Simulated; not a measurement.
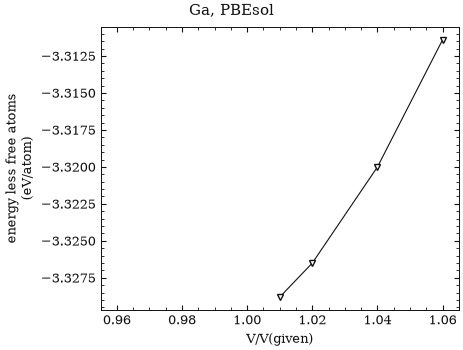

The figure shows the energy less free atoms against V/V(given) for Ga, space group Cmce (No. 64).

Cell as given: a = 4.438 Å, b = 4.438 Å, c = 4.517 Å, α = 90.00°, β = 90.00°, γ = 118.91°; 4 atoms.

How it was computed, with an electronic-structure code: periodic Kohn-Sham DFT of a crystal at fixed atoms, scaled to the stated factor times the given cell, energy less spherical unpolarised free atoms. Level: PBEsol.

- method: all-electron LAPW
- relativity: scalar
- k mesh: 9×9×8
- occupations: Fermi–Dirac
- smearing width: 0.05 eV
- basis error target: 1 (meV/atom)
- nucleus: Gaussian

V(given) is 19.47 Å³/atom.

The points at V/V(given) 0.96 and 0.99 are left out of the plot. What values does the calculation give there?

```
V/V(given)  energy less free atoms (eV/atom)
      0.96                           -3.3305
      0.99                           -3.3317
```

Keep in mind: the atomic fractions, and in a volume scan the shape, are frozen while scaling, which makes layered, chain and framework solids too stiff.

Timing: 6 timed runs behind this (inputs of 4 atoms) took 1.7 to 1.9 min of wall time each (median 1.8 min), on one thread of Intel Xeon Platinum 8375C (Ice Lake). The hosts were shared, so the times are rough. The program was a development build.
